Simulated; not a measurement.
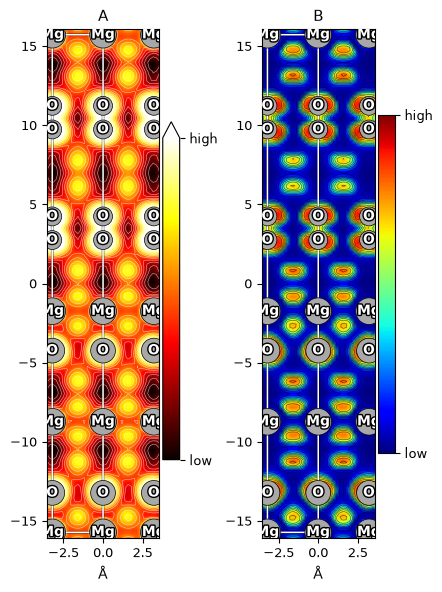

MgO₂: 2 fields on the (100) plane of the conventional cell, with unlabelled colour scales. Grey discs cover the atomic cores.

Space group R-3m (the run itself found C2/m); a cell that goes back to a database of computed crystals (as listed there, or changed since), not necessarily the ambient phase; not relaxed (largest force 1.5 eV/Å); computed pressure about −4 GPa in this cell.

The calculation used an electronic-structure code, DFT r2SCAN, scalar-relativistic, plane waves, PAW.

```
Mg O
1.0
     3.20952    0.00000    0.00000
    -1.60476    2.77953    0.00000
     0.00000    0.00056   31.44581
Mg O
9 18
Cartesian
  0.0000 1.8536 29.7003
  1.6048 0.9268 19.2184
  0.0000 0.0002 8.7363
  0.0000 1.8534 12.2302
  0.0000 0.0005 22.7124
  1.6048 0.9267 1.7484
  1.6048 0.9270 26.2063
  0.0000 1.8532 5.2423
  0.0000 0.0003 15.7242
  0.0000 1.8535 23.7127
  1.6048 0.9268 13.2308
  0.0000 0.0002 2.7490
  0.0000 1.8534 16.7248
  0.0000 0.0005 27.2069
  1.6047 0.9267 6.2429
  1.6047 0.9270 30.7009
  0.0000 1.8532 9.7369
  -1.6047 2.7799 20.2187
  0.0000 1.8536 25.2057
  1.6048 0.9268 14.7239
  0.0000 0.0002 4.2417
  0.0000 1.8533 18.2178
  0.0000 0.0005 28.6996
  1.6048 0.9267 7.7357
  1.6048 0.9270 21.7118
  0.0000 1.8532 0.7478
  0.0000 0.0003 11.2299
```

The panels show electron localisation function and valence pseudo-density in some order. Assign them.

Answer. Panel A: valence pseudo-density. Panel B: electron localisation function. From the grid: O–O (1.49 Å): the density is about 1.7 e/Å³ at the midpoint; the ELF peaks at about 0.70 between the atoms.

The r2SCAN single point behind this (9 atoms in its input) took 11 s of wall time on 2 threads of virtual AMD Turin (Zen 5), with a peak memory of 0.67 GiB. Launch command: `dft run input.yaml --threads 2 --pin off --max-ram 5120MiB --backend cpu --events-out ev --progress --plain --runs-dir out`. The host was shared, so the time is rough. The program was a development build.
